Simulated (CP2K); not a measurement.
# Run report: HgBr, single-point calculation

HgBr (4 atoms in the cell), set up with with the settings of its input (CP2K 2026.2).

The structure derives from an entry of the Crystallography Open Database. The geometry comes from this level: r2scan-rvv10.

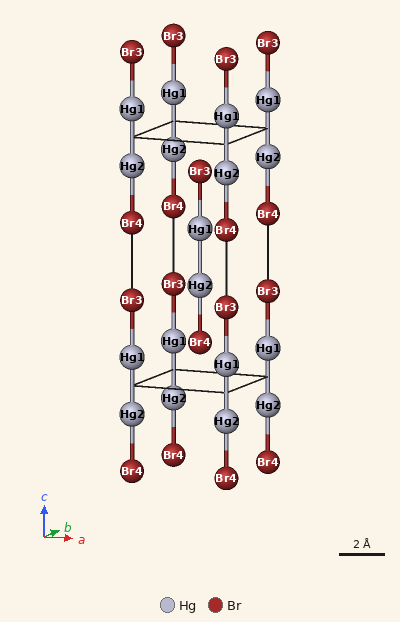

**Figure 1.** The structure as given in the input (ball-and-stick view of the cell 2 times as large as that of the calculation, set on its symmetry axes, seen slightly off an axis; atoms are numbered from 1 in the order of the input). An atom can appear more than once, as a periodic image. Near neighbours in the periodic cell (some may lie outside the picture): Hg has 1 Br at 2.58 Å and 1 Hg at 2.58 Å; Br has 1 Hg at 2.58 Å.

**Input file**
```
&GLOBAL
 PROJECT run
 RUN_TYPE ENERGY_FORCE
 PRINT_LEVEL LOW
&END GLOBAL
&FORCE_EVAL
 METHOD QS
 STRESS_TENSOR ANALYTICAL
 &DFT
  BASIS_SET_FILE_NAME BASIS_MOLOPT
  POTENTIAL_FILE_NAME GTH_POTENTIALS
  &QS
   EXTRAPOLATION USE_GUESS
  &END QS
  &MGRID
   CUTOFF 350
   REL_CUTOFF 50
  &END MGRID
  &XC
   &XC_FUNCTIONAL PBE
   &END XC_FUNCTIONAL
  &END XC
  &KPOINTS
   SCHEME MONKHORST-PACK 5 5 5
   SYMMETRY F
   FULL_GRID F
  &END KPOINTS
  &SCF
   ADDED_MOS 10
   EPS_SCF 1e-6
   MAX_SCF 80
   &DIAGONALIZATION
   &END DIAGONALIZATION
   &MIXING
    METHOD BROYDEN_MIXING
    ALPHA 0.3
   &END MIXING
   &SMEAR
    METHOD FERMI_DIRAC
    ELECTRONIC_TEMPERATURE [K] 232
   &END SMEAR
   &PRINT
    &ITERATION_INFO
    &END ITERATION_INFO
   &END PRINT
  &END SCF
  &PRINT
   &BAND_STRUCTURE
    FILE_NAME bands.bs
    ADDED_MOS 6
    &KPOINT_SET
     UNITS B_VECTOR
     SPECIAL_POINT 0.00000000 0.00000000 0.00000000
     NPOINTS 0
    &END KPOINT_SET
    &KPOINT_SET
     UNITS B_VECTOR
     SPECIAL_POINT 0.00000000 0.00000000 0.50000000
     NPOINTS 0
    &END KPOINT_SET
    &KPOINT_SET
     UNITS B_VECTOR
     SPECIAL_POINT 0.25000000 0.25000000 0.25000000
     NPOINTS 0
    &END KPOINT_SET
    &KPOINT_SET
     UNITS B_VECTOR
     SPECIAL_POINT 0.00000000 0.50000000 0.00000000
     NPOINTS 0
    &END KPOINT_SET
    &KPOINT_SET
     UNITS B_VECTOR
     SPECIAL_POINT 0.50000000 0.50000000 -0.50000000
     NPOINTS 0
    &END KPOINT_SET
    &KPOINT_SET
     UNITS B_VECTOR
     SPECIAL_POINT 0.29182076 0.70817924 -0.29182076
     NPOINTS 0
    &END KPOINT_SET
    &KPOINT_SET
     UNITS B_VECTOR
     SPECIAL_POINT -0.29182076 0.29182076 0.29182076
     NPOINTS 0
    &END KPOINT_SET
    &KPOINT_SET
     UNITS B_VECTOR
     SPECIAL_POINT -0.08364153 0.08364153 0.50000000
     NPOINTS 0
    &END KPOINT_SET
    &KPOINT_SET
     UNITS B_VECTOR
     SPECIAL_POINT 0.50000000 0.50000000 -0.08364153
     NPOINTS 0
    &END KPOINT_SET
    &KPOINT_SET
     UNITS B_VECTOR
     SPECIAL_POINT 0.21093700 -0.21093800 0.21093800
     NPOINTS 0
    &END KPOINT_SET
    &KPOINT_SET
     UNITS B_VECTOR
     SPECIAL_POINT 0.31250000 0.31250000 -0.31250000
     NPOINTS 0
    &END KPOINT_SET
    &KPOINT_SET
     UNITS B_VECTOR
     SPECIAL_POINT 0.35000000 0.35000000 -0.35000000
     NPOINTS 0
    &END KPOINT_SET
   &END BAND_STRUCTURE
  &END PRINT
 &END DFT
 &SUBSYS
  &CELL
   A 6.50449227 0.00000000 0.00000000
   B 3.24323349 5.63824940 0.00000000
   C -4.87386288 -2.81912470 3.25674934
  &END CELL
  &COORD
   SCALED
   Hg 0.11445941 0.11445941 0.00000000
   Hg 0.88554059 0.88554059 0.00000000
   Br 0.34400448 0.34400448 -0.00000000
   Br 0.65599552 0.65599552 -0.00000000
  &END COORD
  &KIND Hg
   BASIS_SET DZVP-MOLOPT-GTH
   POTENTIAL GTH-PBE
  &END KIND
  &KIND Br
   BASIS_SET DZVP-MOLOPT-GTH
   POTENTIAL GTH-PBE
  &END KIND
 &END SUBSYS
 &PRINT
  &STRESS_TENSOR
  &END STRESS_TENSOR
  &FORCES
  &END FORCES
 &END PRINT
&END FORCE_EVAL
```

Hardware: 2 threads of Arm Neoverse V1, 24 GiB of memory available, shared host.

Launch command:
```bash
cp2k.psmp -i run.inp
```

**Log**
```
t0dxd4

 CP2K| version string:                                       CP2K version 2026.2
 CP2K|            -lib tblite libvori libbqb
 CP2K| Input file name                                                   run.inp

 GLOBAL| Force Environment number                                              1
 GLOBAL| Cholesky decomposition library                                ScaLAPACK
 GLOBAL| Direct generalized diagonalization requested                          F
 GLOBAL| Matrix multiplication library                                 ScaLAPACK

 GENERATE|  Preliminary Number of Bonds generated:                             0
 GENERATE|  Achieved consistency in connectivity generation.

 *******************************************************************************
 *   ___                                                                       *
 *  /   \                                                                      *
 * [ABORT]                                                                     *
 *  \___/   The requested basis set <DZVP-MOLOPT-GTH> for element <HG> was not *
 *    |                 found in the basis set files <BASIS_MOLOPT>            *
 *  O/|                                                                        *
 * /| |                                                                        *
 *******************************************************************************

 ===== Routine Calling Stack =====

            3 read_qs_kind
            2 create_qs_kind_set
            1 CP2K

Program received signal SIGABRT: Process abort signal.

Backtrace for this error:
#0  0x44b1ed25f957 in ???
#1  0x44b20db14cac in __pthread_kill_implementation
#2  0x44b20dabbfb7 in raise
#3  0x44b20daa5d37 in abort
#4  0x44b1ed932d83 in ???
#5  0x44b1ed934297 in ???
#6  0x44b1ed88551b in ???
#7  0x44b1ed56c01b in ???
#8  0x44b1ed574daf in ???
#9  0x44b1ed647903 in ???
#10  0x44b1ed503803 in ???
#11  0x44b1ed30546f in ???
#12  0x44b1edbe6783 in ???
#13  0x44b1edbe9d0b in ???
#14  0x44b1ed300db3 in ???
#15  0x44b1ed2fef13 in ???
#16  0x44b20daa6573 in __libc_start_call_main
#17  0x44b20daa6657 in __libc_start_main_impl
#18  0x44b1ed2ff06f in ???
#19  0xffffffffffffffff in ???
```

**Outcome**

- outcome: refused by the program
- space group (tolerance 0.01 Å): I4/mmm (139)

**What went wrong**

Some settings of this run were drawn to be unusual or wrong. The program refused the input.

Run time: the CP2K run behind this (4 atoms in its input) lasted 0.27 s of wall time on 2 threads of Arm Neoverse V1. The machine was shared with other jobs, which can slow a run.
